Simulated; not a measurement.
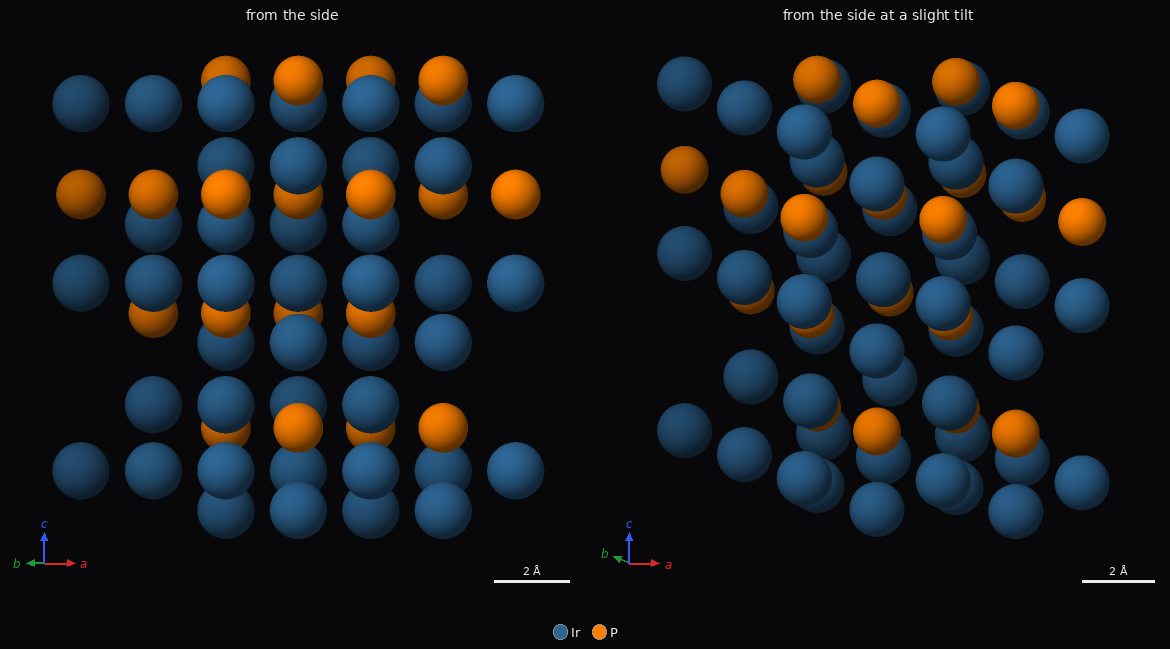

A spheres-only picture of a periodic slab, seen from the side and from the side at a slight tilt. The surface normal points up in side views; the vacuum is left out. 2×2 cells are drawn in the plane, with atoms at the edges repeated.

The cell holds 4 P, 8 Ir. The slab was cut from bulk PIr2 (Fm-3m).

**What is exposed at the top and at the bottom?**

The top face ends in P, the bottom face in Ir. The faces differ, so the slab can carry a dipole.

**Read the thickness off the scale bar.**

About 12 Å from the lowest to the highest atom.

**Name the atomic layers in order from the top face down.**

Twelve planes: P / Ir / Ir / P / Ir / Ir / P / Ir / Ir / P / Ir / Ir.

**Index the surface.**

(1 1 1).

The calculation used DFT PBEsol, scalar-relativistic, plane waves, PAW, with plane waves up to 420 eV, Brillouin-zone sampling on a 9×9×1 mesh, Gaussian smearing of 0.1 eV, no spin polarisation.

**How much energy takes an electron from the Fermi level to the vacuum on each side?**

5.08 eV at the top and 4.73 eV at the bottom.

Starting structure: a structure based on an entry of the Crystallography Open Database, from which, or from its relaxed cell, a slab was cut. The atoms were relaxed in a fixed cell with DFT PBEsol, scalar-relativistic, plane waves, PAW.

Cost: the PBEsol relaxation behind this (12 atoms in its input) took 1.9 min of wall time on 4 threads of Arm Neoverse V2, with a peak memory of 1.1 GiB. The command was `dft run input.yaml --threads 4 --pin off --max-ram 10240MiB --backend cpu --events-out ev --progress --plain --runs-dir out`. The host was shared, so the time is rough. The program was a development build.
